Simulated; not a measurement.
Consider CuNi.

```
CELL_PARAMETERS angstrom
2.30034 0.00000 0.00000
-1.15017 1.99216 0.00000
0.00000 0.00000 11.33898
ATOMIC_POSITIONS crystal
Cu 0.00000 0.00000 0.00000
Cu 0.66667 0.33333 0.33333
Cu 0.33333 0.66667 0.66667
Ni 0.33333 0.66667 0.16667
Ni 0.00000 0.00000 0.50000
Ni 0.66667 0.33333 0.83333
```

Space group R-3m; a structure from a database of computed crystals, not necessarily the ambient phase; computed pressure about 88 GPa in this cell; the program warned that a starting moment wasn't kept; spin-polarised, but the moments vanished.

Level of theory: DFT, PBE, PAW with the program's default frozen-core files, scalar-relativistic.

What will maps of the valence pseudo-density and electron localisation function show?

Cu–Ni (2.31 Å): the density is about 0.44 e/Å³ at the midpoint; the ELF is about 0.20 at the midpoint (no localised pair shows between them).

Does the calculation make it a metal, or give it a gap?

It has no gap at the Fermi level in this calculation.

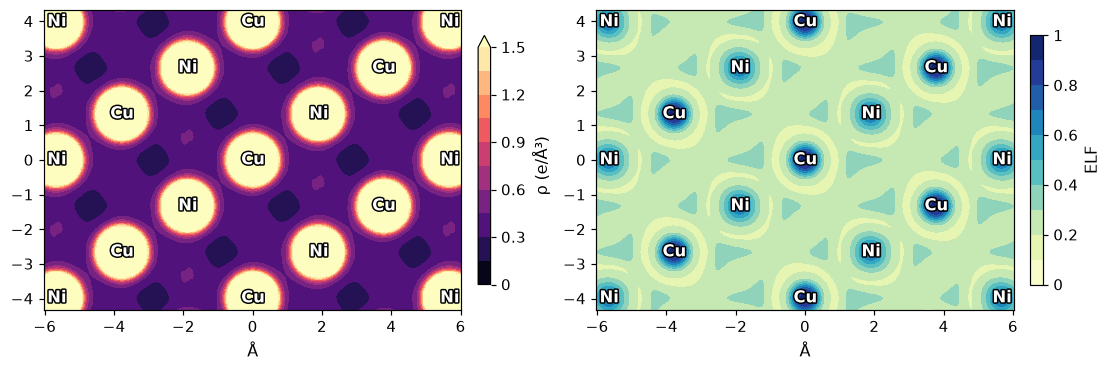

Computed valence pseudo-density and electron localisation function on the (110) plane of the conventional cell, in this order. 

In a PAW calculation such maps are meaningful between the atoms, not at the nuclei.

The run behind this (2 atoms in its input) took 52 s of wall time on one thread of Arm Neoverse V1, with a peak memory of 0.48 GiB. Command: `dft run input.yaml --threads 1 --pin off --max-ram 3072MiB --backend cpu --events-out ev --progress --plain --runs-dir out`. The host was shared, so the time is rough. The program was a development build.
